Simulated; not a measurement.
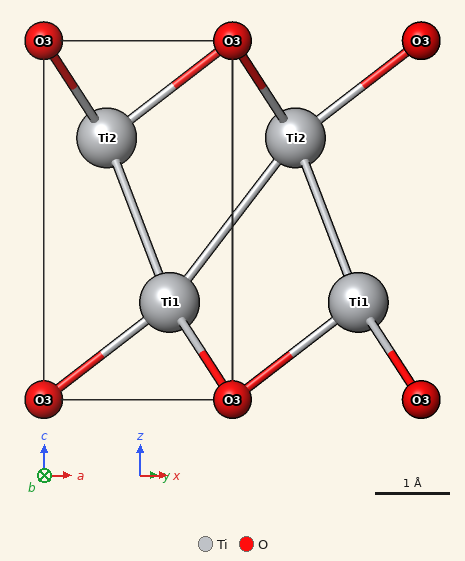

A scan of a crystal of Ti$_{2}$O (P-3m1): the ratio of the cell's length along z to its lengths across, counted as 1 for the reference, is changed at fixed volume (a c/a path), with the atoms kept at their fractional coordinates. x, y and z are the Cartesian axes of the input. The picture shows the reference cell. The picture is a ball-and-stick view of the cell of the calculation, repeated 2 × 2 × 1 with one cell outlined, seen along the b axis.

These are results of DFT r2SCAN+U, scalar-relativistic, plane waves, PAW, not measurements. (plane-wave cutoff 500 eV; k-point mesh 24 × 24 × 12; occupations gaussian; smearing width 0.15 eV; U Ti 4.0 eV; no spin polarisation). Energies (free energies at the smearing named) are counted from the relaxed crystal.

```xyz
3
Lattice="2.9688 0.0000 0.0000 -1.4844 2.5711 0.0000 0.0000 0.0000 4.8887" Properties=species:S:1:pos:R:3 pbc="T T T"
Ti    1.4844    0.8570    1.3237
Ti    0.0000    1.7140    3.5651
O     0.0000    0.0000    0.0000
```

Predict the energy profile (the relative ratio: 0.80, 0.85, 0.92, 0.96, 1.00, 1.05, 1.10, 1.20, 1.30).

```tsv
axial ratio over its reference value	energy change (meV/atom)
0.80	330
0.85	178
0.92	47
0.96	11
1.00	0
1.05	15
1.10	55
1.20	188
1.30	372
```

The lowest computed point lies at the relative ratio 1.00 (0 meV/atom). The distortion keeps the space group P-3m1. At the relative ratio 1.30 the cell of the drawing goes a 2.969 → 2.720 Å, b 2.969 → 2.720 Å, c 4.889 → 5.823 Å.

As a plot:

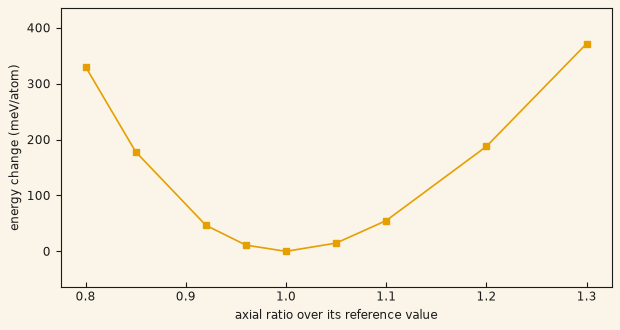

Run times: 9 of the runs behind this (r2SCAN+U single point; inputs of 3 atoms) took 41 to 51 s of wall time each (median 43 s), on one thread of Intel Xeon Platinum 8559C (Emerald Rapids). Launch command: `dft run input.yaml --threads 1 --pin off --max-ram 2560MiB --backend cpu --events-out ev --progress --plain --runs-dir out`. The hosts were shared, so the times are rough. The program was a development build.
